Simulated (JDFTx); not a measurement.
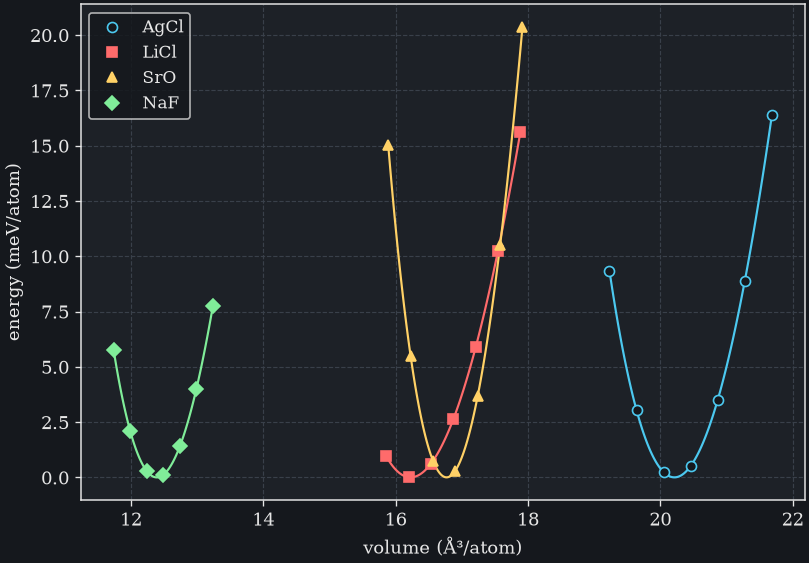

Figure. Energy against volume, with one curve for each compound, for AgCl, LiCl, NaF and SrO (all in space group Fm-3m (No. 225)).

Settings that differ: AgCl: density cutoff 8930 eV, wave cutoff 1120 eV, k mesh 8×8×8; LiCl: density cutoff 8050 eV, wave cutoff 1010 eV, k mesh 9×9×9; SrO: density cutoff 9140 eV, wave cutoff 1140 eV, k mesh 9×9×9; NaF: density cutoff 9580 eV, wave cutoff 1200 eV, k mesh 10×10×10.

The fitted equilibrium volumes, smallest first, are NaF 12.390, LiCl 16.225, SrO 16.769, AgCl 20.212 Å³/atom. The fitted bulk moduli, smallest first, are LiCl 35.1, NaF 48.5, AgCl 56.6, SrO 94.0 GPa.

Method: plane-wave DFT, no spin polarisation; energies at scaled volumes of the given cell, shape and fractions fixed, counted from the fit's minimum, third-order Birch-Murnaghan fit (JDFTx 1.7.0 (patched build)). Level: PBEsol.

occupations Fermi–Dirac; smearing width 0.05 eV; potentials PseudoDojo SR PBEsol 0.4.1 standard.
